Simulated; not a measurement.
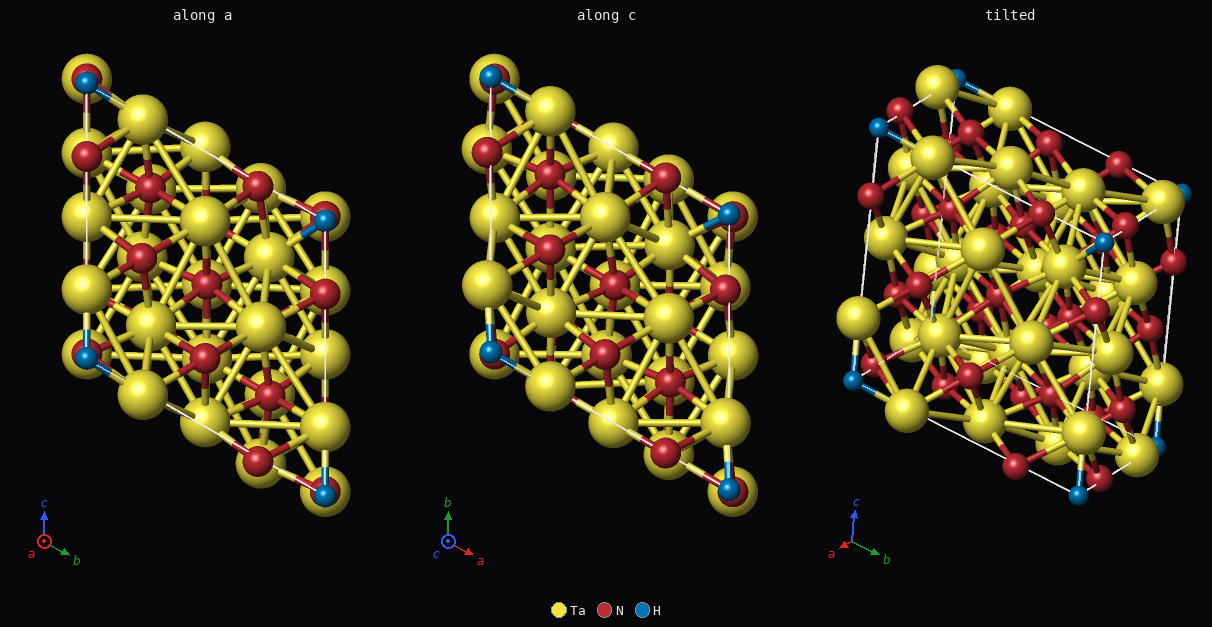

Shown here is a ball-and-stick view of the crystal, taken along the a axis, along the c axis and slightly off an axis. The simulation cell is drawn as a box. Cell: a = 7.651 Å, b = 7.651 Å, c = 7.651 Å, α = 109.47°, β = 109.47°, γ = 109.47°.

What is this?

It has the composition Ta16HN16. The cell comprises 1 formula unit: 16 Ta, 1 H, 16 N.

The structure was taken from a structure as deposited in the Crystallography Open Database, repeated into a supercell with a point defect put in. The atoms were relaxed in a fixed cell with the program, DFT PBE, scalar-relativistic, plane waves, PAW.

Timing: the PBE relaxation behind this took 8.5 min on 4 threads of Intel Xeon Platinum 8488C (Sapphire Rapids). Shared host; development build.
